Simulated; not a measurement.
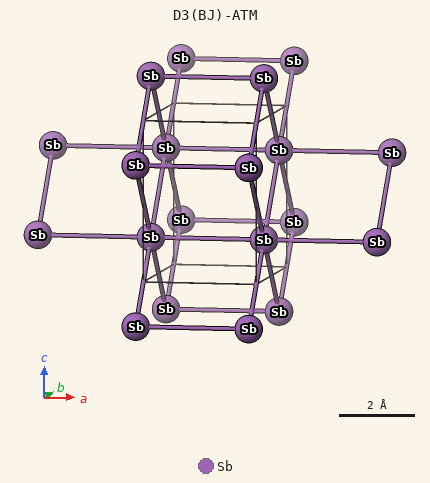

Crystalline Sb (set up in P2_1/m), relaxed (cell and atoms) with several dispersion corrections. The picture shows the result with D3(BJ)-ATM. A ball-and-stick model of the cell of the calculation, seen slightly off an axis.

Computed with an electronic-structure code: PBE, built-in PAW. Settings: plane-wave cutoff 420 eV; k-point mesh 9 × 6 × 6; occupations fermi-dirac; smearing width 0.05 eV; no spin polarisation; cell and atoms relaxed; force threshold 0.01 eV/Å.

```csv
dispersion correction,volume (Å³/atom),a (Å),b (Å),c (Å)
D3(BJ)-ATM,28.747,3.078,4.304,4.340
none,?,?,?,?
D3(BJ),28.616,3.072,4.302,4.331
D4,28.607,3.071,4.302,4.330
```

**One row is withheld. What does the calculation give there?**

With none the volume is the largest of the series, above D3(BJ)-ATM (28.747). The calculation gives 30.062 Å³/atom (a = 3.135 Å, b = 4.379 Å, c = 4.380 Å). In order of volume: D4 ≈ D3(BJ) < D3(BJ)-ATM < none; the spread is 5.1 %.

Whether another phase lies lower wasn't checked.

Time and hardware: 4 timed runs behind this (inputs of 2 atoms) needed 35 to 44 s of wall time each, on 2 threads of Arm Neoverse V1. For example: PBE+D3(BJ) cell relaxation, 35 s; PBE cell relaxation, 44 s. Each time covers all that its run computed. The hosts were shared, so the times are rough. The program was a development build.
